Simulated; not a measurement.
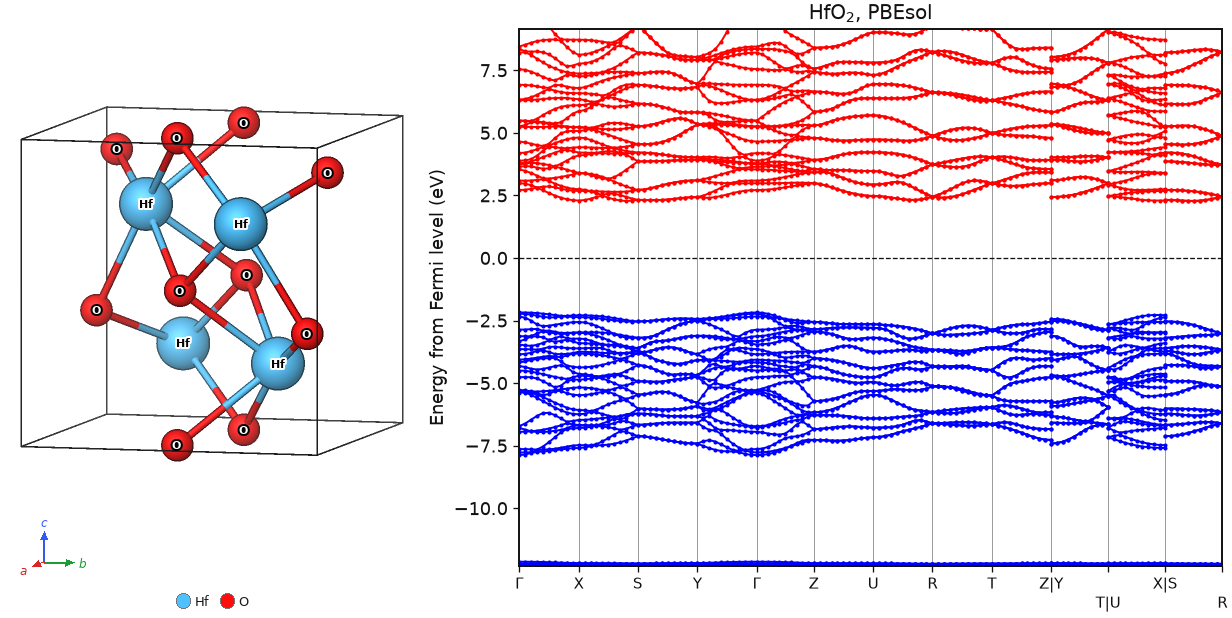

Band structure of HfO₂, space group Pca2_1, 12 atoms in the cell (a = 5.22 Å, b = 5.00 Å, c = 5.03 Å, α = 90.00°, β = 90.00°, γ = 90.00°), beside the structure. Level of theory: PBEsol, built-in PAW, no spin polarisation, no spin-orbit coupling, 4×5×4 k mesh, 420 eV cutoff. Energies are counted from the Fermi level.

An insulator. The gap along this path is 4.46 eV and indirect, from the valence-band top at Γ to the conduction-band bottom between X and S; the smallest direct gap is 4.57 eV, between U and X. At X the lowest conduction band lies only 0.02 eV higher. The top valence level at Γ is a single band, not degenerate (spin aside). The next level lies only 0.05 eV lower. The top valence band spans 0.8 eV and the lowest conduction band 0.7 eV. The direct gaps are 4.86 eV at S, 5.47 eV at R and 4.59 eV at X.

Spin-orbit coupling is left out, which matters for Hf. The PAW data sets were made with another functional. LDA, GGA and most meta-GGA functionals understate gaps. The usual form of HfO2 is monoclinic. In reduced coordinates of the cell that was run, X is (0, 0.5, 0), S is (0, 0.5, 0.5), Y is (0, 0, 0.5), Z is (0.5, 0, 0), U is (0.5, 0.5, 0), R is (0.5, 0.5, 0.5) and T is (0.5, 0, 0.5).

Run time: the PBEsol band structure behind this (12 atoms in its input) needed 68 s on 4 threads of Arm Neoverse V2, with a peak memory of 1.2 GiB. The command was `dft run input.yaml --threads 4 --pin off --max-ram 11264MiB --backend cpu --events-out ev --progress --plain --runs-dir out`. The host was shared, so the time is rough. The program was a development build.
